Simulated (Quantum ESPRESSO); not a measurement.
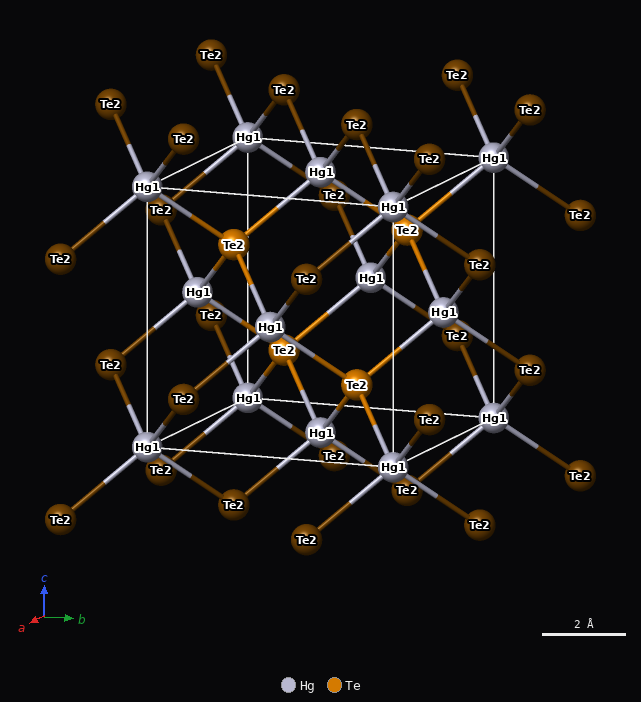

*The input geometry (ball-and-stick view of the cell 4 times as large as that of the calculation, set on its symmetry axes, seen slightly off an axis; neighbours outside the cell are drawn fainter; atoms are numbered from 1 in the order of the input).*

Near neighbours in the crystal (not all of them lie inside the picture): Hg has 4 Te at 2.78 Å; Te has 4 Hg at 2.78 Å.

## HgTe: band-structure run

The run: band-structure run of HgTe (2 atoms in the cell). Method and program: Kohn-Sham DFT of a periodic cell, PBE, SG15 PBE 1.2, no spin polarisation (Quantum ESPRESSO 7.5).

The structure derives from an entry of the Crystallography Open Database.

### The input
```
&CONTROL
  calculation = 'scf'
  prefix = 'pwscf'
  outdir = './tmp'
  pseudo_dir = './pseudo'
  tprnfor = .true.
  tstress = .true.
  disk_io = 'low'
/
&SYSTEM
  ibrav = 0
  A = 4.5459895
  nat = 2
  ntyp = 2
  ecutwfc = 70
  nbnd = 26
  occupations = 'smearing'
  smearing = 'fd'
  degauss = 0.00367493
/
&ELECTRONS
  conv_thr = 4d-10
  electron_maxstep = 120
  mixing_beta = 0.5
/
ATOMIC_SPECIES
Hg   200.5920 Hg_ONCV_PBE-1.2.upf
Te   127.6000 Te_ONCV_PBE-1.2.upf
CELL_PARAMETERS alat
   0.0000000000    0.7071067806    0.7071067806
   0.7071067806    0.0000000000    0.7071067806
   0.7071067806    0.7071067806    0.0000000000
ATOMIC_POSITIONS alat
Hg     0.0000000000    0.0000000000    0.0000000000
Te     1.0606601709    1.0606601709    1.0606601709
K_POINTS automatic
7 7 7 0 0 0
```

### File bands.in
```
&CONTROL
  calculation = 'bands'
  prefix = 'pwscf'
  outdir = './tmp'
  pseudo_dir = './pseudo'
  disk_io = 'low'
  verbosity = 'high'
/
&SYSTEM
  ibrav = 0
  A = 4.5459895
  nat = 2
  ntyp = 2
  ecutwfc = 70
  nbnd = 26
  occupations = 'smearing'
  smearing = 'fd'
  degauss = 0.00367493
/
&ELECTRONS
  conv_thr = 1d-08
  electron_maxstep = 120
  mixing_beta = 0.5
  diago_full_acc = .true.
/
ATOMIC_SPECIES
Hg   200.5920 Hg_ONCV_PBE-1.2.upf
Te   127.6000 Te_ONCV_PBE-1.2.upf
CELL_PARAMETERS alat
   0.0000000000    0.7071067806    0.7071067806
   0.7071067806    0.0000000000    0.7071067806
   0.7071067806    0.7071067806    0.0000000000
ATOMIC_POSITIONS alat
Hg     0.0000000000    0.0000000000    0.0000000000
Te     1.0606601709    1.0606601709    1.0606601709
K_POINTS crystal
60
 0.0000000000  0.0000000000  0.0000000000 1
 0.0625000000  0.0000000000  0.0625000000 1
 0.1250000000  0.0000000000  0.1250000000 1
 0.1875000000  0.0000000000  0.1875000000 1
 0.2500000000  0.0000000000  0.2500000000 1
 0.3125000000  0.0000000000  0.3125000000 1
 0.3750000000  0.0000000000  0.3750000000 1
 0.4375000000  0.0000000000  0.4375000000 1
 0.5000000000  0.0000000000  0.5000000000 1
 0.5000000000  0.0625000000  0.5625000000 1
 0.5000000000  0.1250000000  0.6250000000 1
 0.5000000000  0.1875000000  0.6875000000 1
 0.5000000000  0.2500000000  0.7500000000 1
 0.4375000000  0.3125000000  0.7500000000 1
 0.3750000000  0.3750000000  0.7500000000 1
 0.3375000000  0.3375000000  0.6750000000 1
 0.3000000000  0.3000000000  0.6000000000 1
 0.2625000000  0.2625000000  0.5250000000 1
 0.2250000000  0.2250000000  0.4500000000 1
 0.1875000000  0.1875000000  0.3750000000 1
 0.1500000000  0.1500000000  0.3000000000 1
 0.1125000000  0.1125000000  0.2250000000 1
 0.0750000000  0.0750000000  0.1500000000 1
 0.0375000000  0.0375000000  0.0750000000 1
 0.0000000000  0.0000000000  0.0000000000 1
 0.0625000000  0.0625000000  0.0625000000 1
 0.1250000000  0.1250000000  0.1250000000 1
 0.1875000000  0.1875000000  0.1875000000 1
 0.2500000000  0.2500000000  0.2500000000 1
 0.3125000000  0.3125000000  0.3125000000 1
 0.3750000000  0.3750000000  0.3750000000 1
 0.4375000000  0.4375000000  0.4375000000 1
 0.5000000000  0.5000000000  0.5000000000 1
 0.5250000000  0.4500000000  0.5250000000 1
 0.5500000000  0.4000000000  0.5500000000 1
 0.5750000000  0.3500000000  0.5750000000 1
 0.6000000000  0.3000000000  0.6000000000 1
 0.6250000000  0.2500000000  0.6250000000 1
 0.5833333333  0.2500000000  0.6666666667 1
 0.5416666667  0.2500000000  0.7083333333 1
 0.5000000000  0.2500000000  0.7500000000 1
 0.5000000000  0.2857142857  0.7142857143 1
 0.5000000000  0.3214285714  0.6785714286 1
 0.5000000000  0.3571428571  0.6428571429 1
 0.5000000000  0.3928571429  0.6071428571 1
 0.5000000000  0.4285714286  0.5714285714 1
 0.5000000000  0.4642857143  0.5357142857 1
 0.5000000000  0.5000000000  0.5000000000 1
 0.4821428571  0.4821428571  0.5357142857 1
 0.4642857143  0.4642857143  0.5714285714 1
 0.4464285714  0.4464285714  0.6071428571 1
 0.4285714286  0.4285714286  0.6428571429 1
 0.4107142857  0.4107142857  0.6785714286 1
 0.3928571429  0.3928571429  0.7142857143 1
 0.3750000000  0.3750000000  0.7500000000 1
 0.6250000000  0.2500000000  0.6250000000 1
 0.5937500000  0.1875000000  0.5937500000 1
 0.5625000000  0.1250000000  0.5625000000 1
 0.5312500000  0.0625000000  0.5312500000 1
 0.5000000000  0.0000000000  0.5000000000 1
```

Run on 1 thread of AMD EPYC (Zen 5), 16 GiB of memory available, shared host.

Run as:
```bash
OMP_NUM_THREADS=1 pw.x -in pw.in > pw.out
OMP_NUM_THREADS=1 pw.x -in bands.in > bands.out
```

### Log
```
This program is part of the open-source Quantum ESPRESSO suite
     for quantum simulation of materials; please cite
         "P. Giannozzi et al., J. Phys.:Condens. Matter 21 395502 (2009);
         "P. Giannozzi et al., J. Phys.:Condens. Matter 29 465901 (2017);
         "P. Giannozzi et al., J. Chem. Phys. 152 154105 (2020);
          URL
     in publications or presentations arising from this work. More details at

     Message from routine setup:
     using ibrav=0 with symmetry is DISCOURAGED, use correct ibrav instead

     G-vector sticks info
     --------------------
     sticks:   dense  smooth     PW     G-vecs:    dense   smooth      PW
     Sum        1417    1417    421                35557    35557    5577

     Using Slab Decomposition

     bravais-lattice index     =            0
     lattice parameter (alat)  =       8.5907  a.u.
     unit-cell volume          =     448.2981 (a.u.)^3
     number of atoms/cell      =            2
     number of atomic types    =            2
     number of electrons       =        36.00
     number of Kohn-Sham states=           26
     kinetic-energy cutoff     =      70.0000  Ry
     charge density cutoff     =     280.0000  Ry
     scf convergence threshold =      4.0E-10
     mixing beta               =       0.5000
     number of iterations used =            8  plain     mixing
     Exchange-correlation= PBE
                           (   1   4   3   4   0   0   0)

     celldm(1)=   8.590675  celldm(2)=   0.000000  celldm(3)=   0.000000
     celldm(4)=   0.000000  celldm(5)=   0.000000  celldm(6)=   0.000000

     crystal axes: (cart. coord. in units of alat)
               a(1) = (   0.000000   0.707107   0.707107 )
               a(2) = (   0.707107   0.000000   0.707107 )
               a(3) = (   0.707107   0.707107   0.000000 )

     reciprocal axes: (cart. coord. in units 2 pi/alat)
               b(1) = ( -0.707107  0.707107  0.707107 )
               b(2) = (  0.707107 -0.707107  0.707107 )
               b(3) = (  0.707107  0.707107 -0.707107 )

     PseudoPot. # 1 for Hg read from file:
     Hg_ONCV_PBE-1.2.upf
     Pseudo is Norm-conserving, Zval = 20.0
     Generated using ONCVPSP code by D. R. Hamann
     Using radial grid of  602 points,  8 beta functions with:
                l(1) =   0
                l(2) =   0
                l(3) =   1
                l(4) =   1
                l(5) =   2
                l(6) =   2
                l(7) =   3
                l(8) =   3

     PseudoPot. # 2 for Te read from file:
     Te_ONCV_PBE-1.2.upf
     Pseudo is Norm-conserving, Zval = 16.0
     Generated using ONCVPSP code by D. R. Hamann
     Using radial grid of  602 points,  6 beta functions with:
                l(1) =   0
                l(2) =   0
                l(3) =   1
                l(4) =   1
                l(5) =   2
                l(6) =   2

     atomic species   valence    mass     pseudopotential
     Hg               20.00   200.59200     Hg( 1.00)
     Te               16.00   127.60000     Te( 1.00)

     24 Sym. Ops. (no inversion) found

   Cartesian axes

     site n.     atom                  positions (alat units)
         1        Hg     tau(   1) = (   0.0000000   0.0000000   0.0000000  )
         2        Te     tau(   2) = (   1.0606602   1.0606602   1.0606602  )

     number of k points=    20  Fermi-Dirac smearing, width (Ry)=  0.0037
                       cart. coord. in units 2pi/alat
        k(    1) = (   0.0000000   0.0000000   0.0000000), wk =   0.0058309
        k(    2) = (   0.1010153   0.1010153  -0.1010153), wk =   0.0466472
        k(    3) = (   0.2020305   0.2020305  -0.2020305), wk =   0.0466472
        k(    4) = (   0.3030458   0.3030458  -0.3030458), wk =   0.0466472
        k(    5) = (   0.2020305   0.0000000  -0.0000000), wk =   0.0349854
        k(    6) = (   0.3030458   0.1010153  -0.1010153), wk =   0.1399417
        k(    7) = (   0.4040610   0.2020305  -0.2020305), wk =   0.1399417
        k(    8) = (  -0.2020305  -0.4040610   0.4040610), wk =   0.1399417
        k(    9) = (  -0.1010153  -0.3030458   0.3030458), wk =   0.1399417
        k(   10) = (  -0.0000000  -0.2020305   0.2020305), wk =   0.0699708
        k(   11) = (   0.4040610   0.0000000  -0.0000000), wk =   0.0349854
        k(   12) = (   0.5050763   0.1010153  -0.1010153), wk =   0.1399417
        k(   13) = (  -0.1010153  -0.5050763   0.5050763), wk =   0.1399417
        k(   14) = (  -0.0000000  -0.4040610   0.4040610), wk =   0.0699708
        k(   15) = (   0.6060915  -0.0000000   0.0000000), wk =   0.0349854
        k(   16) = (  -0.0000000  -0.6060915   0.6060915), wk =   0.0699708
        k(   17) = (   0.4040610   0.2020305   0.0000000), wk =   0.1399417
        k(   18) = (  -0.2020305  -0.4040610   0.6060915), wk =   0.2798834
        k(   19) = (  -0.1010153  -0.5050763   0.7071068), wk =   0.1399417
        k(   20) = (  -0.0000000  -0.4040610   0.6060915), wk =   0.1399417

     Dense  grid:    35557 G-vectors     FFT dimensions: (  45,  45,  45)

     Initial potential from superposition of free atoms

     starting charge      35.9422, renormalised to      36.0000
     Starting wfcs are random

     Self-consistent Calculation

     iteration #  1     ecut=    70.00 Ry     beta= 0.50
     Davidson diagonalization with overlap
     ethr =  1.00E-02,  avg # of iterations =  9.3

     Threshold (ethr) on eigenvalues was too large:
     Diagonalizing with lowered threshold

     Davidson diagonalization with overlap
     ethr =  2.47E-04,  avg # of iterations =  3.3

     total energy              =    -485.05903386 Ry
     estimated scf accuracy    <       0.06839920 Ry

     iteration #  2     ecut=    70.00 Ry     beta= 0.50
     Davidson diagonalization with overlap
     ethr =  1.90E-04,  avg # of iterations =  2.0

     total energy              =    -485.08029304 Ry
     estimated scf accuracy    <       0.01049393 Ry

     iteration #  3     ecut=    70.00 Ry     beta= 0.50
     Davidson diagonalization with overlap
     ethr =  2.91E-05,  avg # of iterations =  3.8

     total energy              =    -485.08210167 Ry
     estimated scf accuracy    <       0.00073930 Ry

     iteration #  4     ecut=    70.00 Ry     beta= 0.50
     Davidson diagonalization with overlap
     ethr =  2.05E-06,  avg # of iterations =  4.5

     total energy              =    -485.08216572 Ry
     estimated scf accuracy    <       0.00005210 Ry

     iteration #  5     ecut=    70.00 Ry     beta= 0.50
     Davidson diagonalization with overlap
     ethr =  1.45E-07,  avg # of iterations =  2.0

     total energy              =    -485.08217608 Ry
     estimated scf accuracy    <       0.00000349 Ry

     iteration #  6     ecut=    70.00 Ry     beta= 0.50
     Davidson diagonalization with overlap
     ethr =  9.69E-09,  avg # of iterations =  2.0

     total energy              =    -485.08217603 Ry
     estimated scf accuracy    <       0.00000107 Ry

     iteration #  7     ecut=    70.00 Ry     beta= 0.50
     Davidson diagonalization with overlap
     ethr =  2.98E-09,  avg # of iterations =  2.0

     total energy              =    -485.08217629 Ry
     estimated scf accuracy    <       0.00000001 Ry

     iteration #  8     ecut=    70.00 Ry     beta= 0.50
     Davidson diagonalization with overlap
     ethr =  3.57E-11,  avg # of iterations =  2.0

     total energy              =    -485.08217629 Ry
     estimated scf accuracy    <          1.2E-09 Ry

     iteration #  9     ecut=    70.00 Ry     beta= 0.50
     Davidson diagonalization with overlap
     ethr =  3.36E-12,  avg # of iterations =  2.0

     total energy              =    -485.08217629 Ry
     estimated scf accuracy    <          8.9E-10 Ry

     iteration # 10     ecut=    70.00 Ry     beta= 0.50
     Davidson diagonalization with overlap
     ethr =  2.48E-12,  avg # of iterations =  2.0

     End of self-consistent calculation

          k = 0.0000 0.0000 0.0000 (  4477 PWs)   bands (ev):

  -105.6815 -54.0123 -54.0123 -54.0123 -27.3361 -27.3361 -27.3361 -27.3262
   -27.3262  -2.6139   2.0581   2.0581   2.0581   2.6087   2.6087   8.8067
     9.4930   9.4930   9.4930  13.7164  13.7164  13.7164  16.0172  19.2285
    19.2285  19.4556

          k = 0.1010 0.1010-0.1010 (  4444 PWs)   bands (ev):

  -105.6815 -54.0124 -54.0124 -54.0124 -27.3362 -27.3361 -27.3361 -27.3261
   -27.3261  -2.5110   2.0866   2.0866   2.0970   2.6062   2.6062   7.4249
     9.2634   9.2634  10.2478  13.6885  14.0170  14.0170  17.1403  18.2391
    18.2391  18.9870

          k = 0.2020 0.2020-0.2020 (  4432 PWs)   bands (ev):

  -105.6815 -54.0124 -54.0124 -54.0124 -27.3364 -27.3360 -27.3360 -27.3260
   -27.3260  -2.2656   2.1445   2.1445   2.2871   2.6108   2.6108   5.6558
     8.8237   8.8237  10.3528  14.4463  14.4463  14.8046  17.2187  18.1929
    18.1929  20.8276

          k = 0.3030 0.3030-0.3030 (  4437 PWs)   bands (ev):

  -105.6815 -54.0125 -54.0124 -54.0124 -27.3365 -27.3359 -27.3359 -27.3260
   -27.3260  -2.0536   2.1816   2.1816   2.6282   2.6282   2.7504   4.2106
     8.5176   8.5176  10.2243  14.5402  14.5402  16.2370  17.1825  19.2563
    19.2563  21.2633

          k = 0.2020 0.0000-0.0000 (  4456 PWs)   bands (ev):

  -105.6815 -54.0124 -54.0124 -54.0124 -27.3363 -27.3360 -27.3360 -27.3262
   -27.3261  -2.4764   2.0719   2.1149   2.1149   2.5891   2.6212   7.3495
     8.8991   8.8991  10.8545  12.8967  14.5120  14.5120  17.0024  17.6727
    19.3165  20.0435

          k = 0.3030 0.1010-0.1010 (  4440 PWs)   bands (ev):

  -105.6815 -54.0124 -54.0124 -54.0124 -27.3365 -27.3360 -27.3359 -27.3261
   -27.3260  -2.2769   2.1265   2.1789   2.2238   2.5879   2.6320   6.0638
     8.3675   8.4275  11.2564  13.0928  14.9439  15.1245  17.0252  18.6542
    19.0683  20.4522

          k = 0.4041 0.2020-0.2020 (  4429 PWs)   bands (ev):

  -105.6815 -54.0125 -54.0124 -54.0124 -27.3365 -27.3360 -27.3359 -27.3261
   -27.3259  -2.0493   2.1839   2.2231   2.4957   2.6398   2.6982   4.6339
     7.8088   8.1776  11.2063  13.8600  15.2004  15.4525  17.9491  18.8568
    19.7362  21.1532

          k =-0.2020-0.4041 0.4041 (  4442 PWs)   bands (ev):

  -105.6815 -54.0125 -54.0124 -54.0124 -27.3365 -27.3360 -27.3359 -27.3260
   -27.3259  -1.9759   2.2036   2.2232   2.5996   2.6237   2.9365   4.0249
     7.5005   8.2846  11.1435  14.1030  14.9729  16.3640  17.9579  19.0694
    19.1340  21.0977

          k =-0.1010-0.3030 0.3030 (  4426 PWs)   bands (ev):

  -105.6815 -54.0124 -54.0124 -54.0124 -27.3364 -27.3360 -27.3359 -27.3260
   -27.3260  -2.1207   2.1822   2.1916   2.4298   2.5939   2.6549   5.0803
     7.6087   8.6944  11.1629  14.2967  14.6672  15.0684  17.7382  18.3117
    19.7697  20.7360

          k =-0.0000-0.2020 0.2020 (  4443 PWs)   bands (ev):

  -105.6815 -54.0124 -54.0124 -54.0124 -27.3363 -27.3361 -27.3360 -27.3261
   -27.3260  -2.3595   2.1193   2.1390   2.1760   2.5897   2.6233   6.4652
     8.2716   9.1545  10.9194  13.6723  14.1884  14.7042  17.4745  18.1997
    18.3593  20.1662

          k = 0.4041 0.0000-0.0000 (  4452 PWs)   bands (ev):

  -105.6815 -54.0124 -54.0124 -54.0124 -27.3367 -27.3358 -27.3358 -27.3262
   -27.3258  -2.1457   2.1521   2.2584   2.2584   2.5968   2.6494   5.6841
     7.9004   7.9004  11.4948  12.3958  16.1781  16.1781  16.3286  19.5573
    20.3910  21.6881

          k = 0.5051 0.1010-0.1010 (  4434 PWs)   bands (ev):

  -105.6815 -54.0125 -54.0124 -54.0124 -27.3368 -27.3358 -27.3357 -27.3262
   -27.3258  -1.9632   2.2163   2.3186   2.3763   2.6565   2.7496   4.7540
     7.2606   7.6122  11.6540  12.7288  15.7658  16.6065  18.1253  20.0026
    20.8446  21.4266

          k =-0.1010-0.5051 0.5051 (  4433 PWs)   bands (ev):

  -105.6815 -54.0125 -54.0124 -54.0124 -27.3366 -27.3360 -27.3357 -27.3261
   -27.3258  -1.8709   2.2394   2.3194   2.5137   2.6340   3.0708   4.0472
     6.6449   7.7246  11.7521  13.7645  15.9950  16.2138  17.6901  19.3011
    20.7302  21.7967

          k =-0.0000-0.4041 0.4041 (  4432 PWs)   bands (ev):

  -105.6815 -54.0125 -54.0124 -54.0124 -27.3364 -27.3361 -27.3358 -27.3260
   -27.3259  -1.9438   2.2309   2.2618   2.5696   2.5999   2.8320   4.4436
     6.6425   8.1797  11.7687  14.2006  15.4890  15.6031  17.9993  18.0466
    20.6540  21.6256

          k = 0.6061-0.0000 0.0000 (  4436 PWs)   bands (ev):

  -105.6815 -54.0125 -54.0124 -54.0124 -27.3370 -27.3356 -27.3356 -27.3262
   -27.3256  -1.8570   2.2269   2.3940   2.3940   2.6721   2.9132   4.2894
     7.2441   7.2441  11.3957  12.0419  17.4335  18.0144  18.0144  19.8187
    21.6583  21.6583

          k =-0.0000-0.6061 0.6061 (  4412 PWs)   bands (ev):

  -105.6815 -54.0125 -54.0124 -54.0124 -27.3369 -27.3357 -27.3357 -27.3262
   -27.3257  -1.8157   2.2495   2.3948   2.4324   2.6609   3.1433   3.9432
     6.8128   7.2897  11.6075  12.5421  17.0177  17.6180  18.1586  19.9175
    21.2032  21.5282

          k = 0.4041 0.2020 0.0000 (  4441 PWs)   bands (ev):

  -105.6815 -54.0124 -54.0124 -54.0124 -27.3365 -27.3359 -27.3358 -27.3261
   -27.3259  -2.0837   2.1912   2.2374   2.3654   2.6173   2.6624   5.2113
     7.3499   8.1947  11.7851  13.2635  14.6936  16.0547  17.4259  19.8427
    20.0278  20.6145

          k =-0.2020-0.4041 0.6061 (  4423 PWs)   bands (ev):

  -105.6815 -54.0125 -54.0124 -54.0124 -27.3365 -27.3361 -27.3358 -27.3261
   -27.3258  -1.9212   2.2389   2.2714   2.5328   2.6221   2.9203   4.2649
     6.8692   7.8160  11.9799  13.8928  14.8008  16.6416  17.6061  19.4794
    20.1703  21.2368

          k =-0.1010-0.5051 0.7071 (  4413 PWs)   bands (ev):

  -105.6815 -54.0125 -54.0124 -54.0124 -27.3368 -27.3359 -27.3357 -27.3262
   -27.3257  -1.8492   2.2635   2.3424   2.4550   2.6438   3.0285   4.1604
     6.8867   7.1948  12.0750  12.9262  15.6232  17.2017  18.3396  20.3268
    20.7756  21.5143

          k =-0.0000-0.4041 0.6061 (  4417 PWs)   bands (ev):

  -105.6815 -54.0125 -54.0124 -54.0124 -27.3365 -27.3361 -27.3357 -27.3261
   -27.3258  -1.8310   2.2728   2.3319   2.5396   2.5961   3.1866   3.9475
     6.5496   7.2806  12.3439  13.9317  15.1875  16.1009  18.2637  19.6986
    21.4928  21.6527

     the Fermi energy is     9.5336 ev

!    total energy              =    -485.08217629 Ry
     estimated scf accuracy    <          9.2E-12 Ry
     smearing contrib. (-TS)   =      -0.00005063 Ry
     internal energy E=F+TS    =    -485.08212566 Ry

     The total energy is F=E-TS. E is the sum of the following terms:
     one-electron contribution =    -303.52485364 Ry
     hartree contribution      =     154.29840938 Ry
     xc contribution           =     -46.04629241 Ry
     ewald contribution        =    -289.80938899 Ry

     convergence has been achieved in  10 iterations

     Forces acting on atoms (cartesian axes, Ry/au):

     atom    1 type  1   force =    -0.00000000   -0.00000000    0.00000000
     atom    2 type  2   force =     0.00000000    0.00000000   -0.00000000

     Total force =     0.000000     Total SCF correction =     0.000000

     Computing stress (Cartesian axis) and pressure

          total   stress  (Ry/bohr**3)                   (kbar)     P=       46.40
   0.00031542  -0.00000000   0.00000000           46.40       -0.00        0.00
  -0.00000000   0.00031542   0.00000000           -0.00       46.40        0.00
   0.00000000   0.00000000   0.00031542            0.00        0.00       46.40

=------------------------------------------------------------------------------=
   JOB DONE.
=------------------------------------------------------------------------------=
```

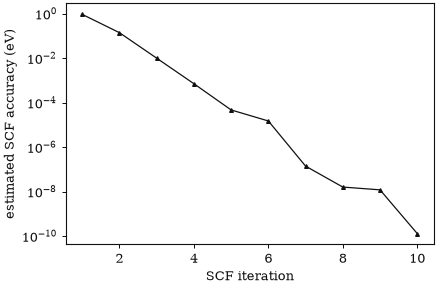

*Convergence of the self-consistent field: estimated SCF accuracy against the iteration.*

The field takes 10 iterations in all.

### Results in brief

```tsv
quantity	value
outcome	converged
space group (tolerance 0.01 Å)	F-43m (216)
electrons treated	36
free energy	−6599.8792 eV
Fermi energy	9.534 eV
gap on the k-point mesh	none (metallic)
pressure	4.64 GPa
largest force (length of the vector)	under 0.001 eV/Å
wall time	52 s
peak memory	0.15 GiB
```

### Notes

Spin–orbit coupling is left out, which matters for Hg.
